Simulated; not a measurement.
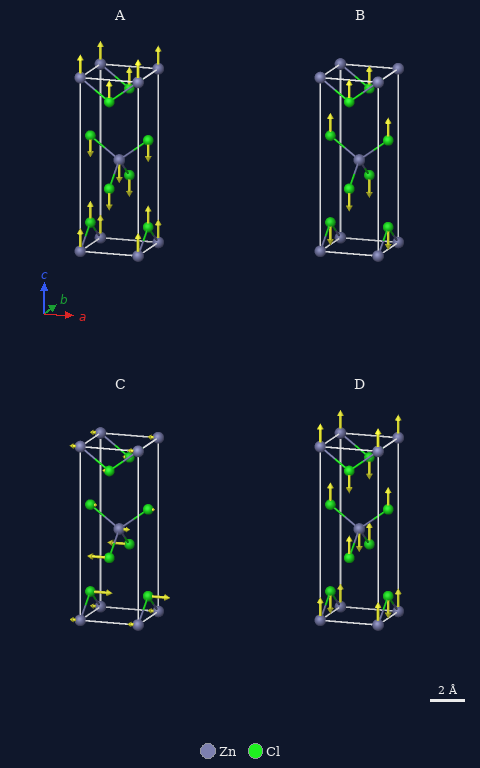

Four optical modes of solid ZnCl$_{2}$ at the zone centre, in no order (one member of each degenerate set). The yellow arrows give the relative displacements of the atoms. Style: ball-and-stick. Shown: the cell of the calculation, slightly off an axis.

Method: DFT PBE+D3(BJ), scalar-relativistic, plane waves, PAW. Settings: plane-wave cutoff 420 eV; k-point mesh 6 × 6 × 2; occupations gaussian; smearing width 0.05 eV; no spin polarisation.

Frequencies are those without the non-analytic (LO–TO) term.

Rank the modes by frequency, softest first.

A (48 cm⁻¹), C (85 cm⁻¹), B (234 cm⁻¹), D (307 cm⁻¹). A, B₁g: All motion is along c; whole layers move rigidly against one another; the kinetic energy is shared as Zn 51 %, Cl 49 %. C, E_g: All motion is along a; atoms of one kind move against one another, with no net shift of any sublattice; it mainly bends the Cl–Zn bonds; the kinetic energy is shared as Cl 82 %, Zn 18 %. B, B₂u: The Zn atoms stay at rest; all motion is along c; atoms of one kind move against one another, with no net shift of their sublattice. D, B₁g: All motion is along c; atoms of one kind move against one another, with no net shift of any sublattice; the kinetic energy is shared as Cl 51 %, Zn 49 %.

Run time: the PBE+D3(BJ) phonon run behind this needed 27 s (wall time) on 2 threads of Arm Neoverse V1, with a peak memory of 0.47 GiB. Launch command: `dft run input.yaml --threads 2 --pin off --max-ram 5120MiB --backend cpu --events-out ev --progress --plain --runs-dir out`. The host was shared, so the time is rough. The program was a development build.
